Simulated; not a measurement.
Start from this file.

```cif
data_structure
_symmetry_space_group_name_H-M 'R -3 m :H'
_symmetry_Int_Tables_number 166
_cell_length_a 4.0844
_cell_length_b 4.0844
_cell_length_c 20.0815
_cell_angle_alpha 90.000
_cell_angle_beta 90.000
_cell_angle_gamma 120.000
_cell_volume 290.13
loop_
_atom_site_label
_atom_site_type_symbol
_atom_site_symmetry_multiplicity
_atom_site_Wyckoff_symbol
_atom_site_fract_x
_atom_site_fract_y
_atom_site_fract_z
_atom_site_occupancy
Rb1 Rb 3 a 0.00000 0.00000 0.00000 1
Sc1 Sc 3 b 0.33333 0.66667 0.16667 1
S1 S 6 c 0.66667 0.33333 0.08611 1
```

Q: Give a crystallographic description of this input.

A: The solid is RbScS₂. The symmetry is that of R-3m (No. 166), on a rhombohedral (trigonal R) lattice. The prototype is α-NaFeO₂ type. The cell holds 12 atoms (3 Rb, 3 Sc, 6 S), Z = 3. The polyhedra are ScS6 octahedra; they share edges. Each Rb has six S in an octahedral arrangement at 2.92 Å. The Sc atoms are each bonded to six S in an octahedral arrangement at 2.86 Å. S is coordinated by three Rb and three Sc in an octahedral arrangement (2.92 Å to Rb, 2.86 Å to Sc). With all bonds counted the structure is a three-dimensional framework. Leaving out the bonds to Rb, what remains is ScS2 layers parallel to (001).

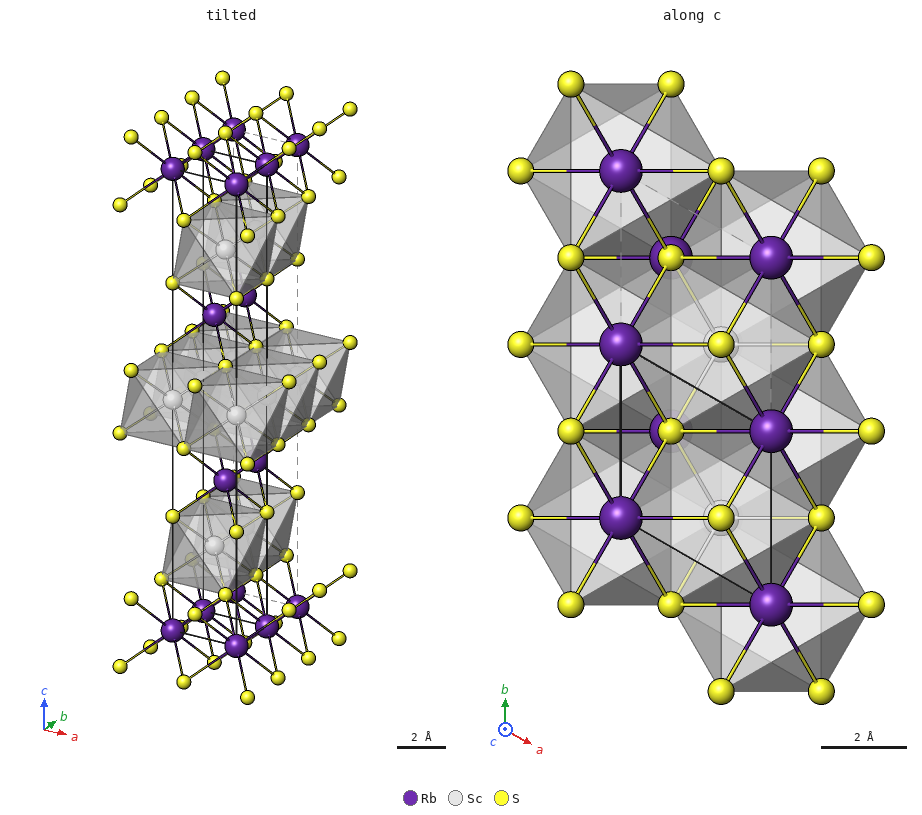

The crystal in a polyhedral representation, seen slightly off an axis and along the c axis. 1×2×1 cells are drawn; the solid outline is the conventional unit cell. Some neighbours outside the box are added.

Starting structure: a structure listed in the Materials Project, with elements exchanged, so it need not be a known form of the compound. The cell was then strained or its atoms displaced on purpose. A calculation with the program used it as input.

At this level of theory the cell isn't at rest (force components up to 3.2 eV/Å), so its distances can differ from those at equilibrium, the more so the softer the solid.

Cost: the PBE single point behind this (4 atoms in its input) needed 6.3 s of wall time on one thread (processor not recorded). The program was a development build.
